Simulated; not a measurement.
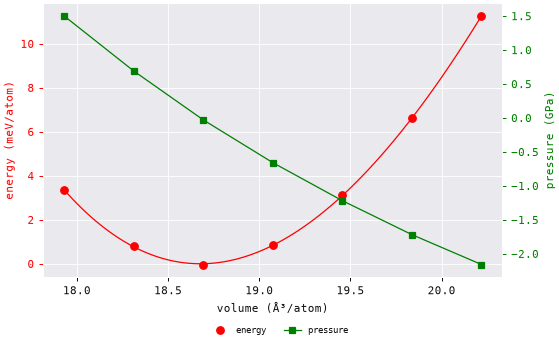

The figure shows the energy and pressure against volume for KF, space group Fm-3m (No. 225).

Cell as given: a = 3.779 Å, b = 3.779 Å, c = 3.779 Å, α = 60.00°, β = 60.00°, γ = 60.00°; 2 atoms.

Method: plane-wave DFT, no spin polarisation; energies at scaled volumes of the given cell, shape and fractions fixed, counted from the fit's minimum, third-order Birch-Murnaghan fit. Level: PBEsol.

```json
{"setting": "k mesh", "value": "9×9×9"}
{"setting": "occupations", "value": "Fermi–Dirac"}
{"setting": "smearing width", "value": "0.05 eV"}
{"setting": "potentials", "value": "built-in PAW"}
{"setting": "wave cutoff", "value": "420 eV"}
{"setting": "density cutoff", "value": "1680 eV"}
```

What equilibrium volume and bulk modulus follow from the curve?

A third-order Birch–Murnaghan fit gives V0 = 18.68 Å³/atom, B0 = 33.2 GPa and B′ = 4.9.

How does the pressure vary with volume?

It falls from 1.50 GPa at volume 17.93 Å³/atom to −2.16 GPa at 20.22 Å³/atom, and changes sign near 18.68 Å³/atom.

Timing: the PBEsol equation of state behind this (2 atoms in its input) took 9.7 s of wall time on 2 threads of Arm Neoverse N1. The host was shared with other jobs. The program was a development build.
